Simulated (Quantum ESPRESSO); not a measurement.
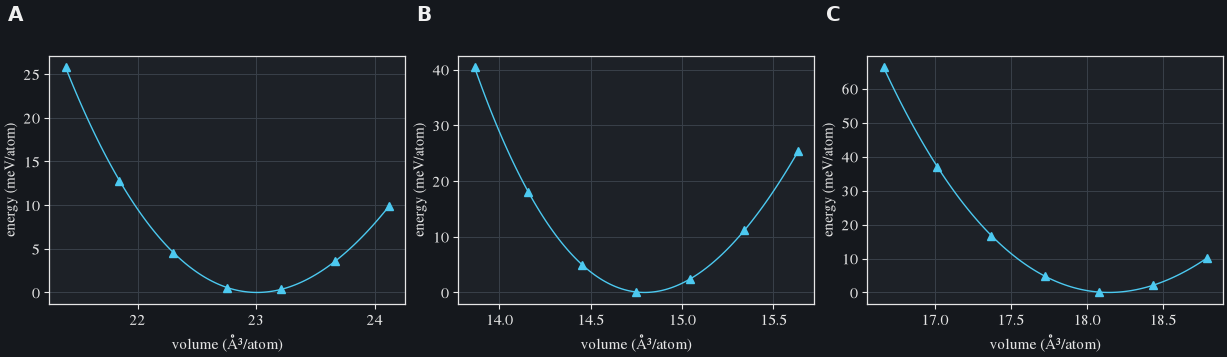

Each panel shows the energy against volume for one of these solids: MoS₂, R3m (No. 160); Pd, Fm-3m (No. 225); ZnSe, F-43m (No. 216).

Calculation (Quantum ESPRESSO 7.5): plane-wave DFT, no spin polarisation; energies at scaled volumes of the given cell, shape and fractions fixed, counted from the fit's minimum, third-order Birch-Murnaghan fit. Level: r2SCAN.

> Match the panels to the solids.

A is ZnSe (energy from 0.36 meV/atom to 25.80 meV/atom, V0 23.01 Å³/atom, B0 63.9 GPa); B is Pd (energy from 0.08 meV/atom to 40.42 meV/atom, V0 14.79 Å³/atom, B0 192 GPa); C is MoS₂ (energy from 0.11 meV/atom to 66.33 meV/atom, V0 18.15 Å³/atom, B0 151 GPa).

For MoS₂, limits of the calculation: coarse k mesh; potentials made for another functional; shape and atomic fractions are frozen while scaling, which makes layered, chain and framework solids too stiff.

For Pd, limits of the calculation: coarse mesh; potentials made for another functional.

For ZnSe, limits of the calculation: potentials made for another functional.

Time and hardware: 3 timed runs behind this (r2SCAN equation of state) took 5.4 to 42 min of wall time each, on 4 MPI ranks of various Arm Neoverse processors. Launch command of the longest: `OMP_NUM_THREADS=1 mpirun -n 4 pw.x -nk 2 -in pw.in > pw.out`. The hosts were shared, so the times are rough.
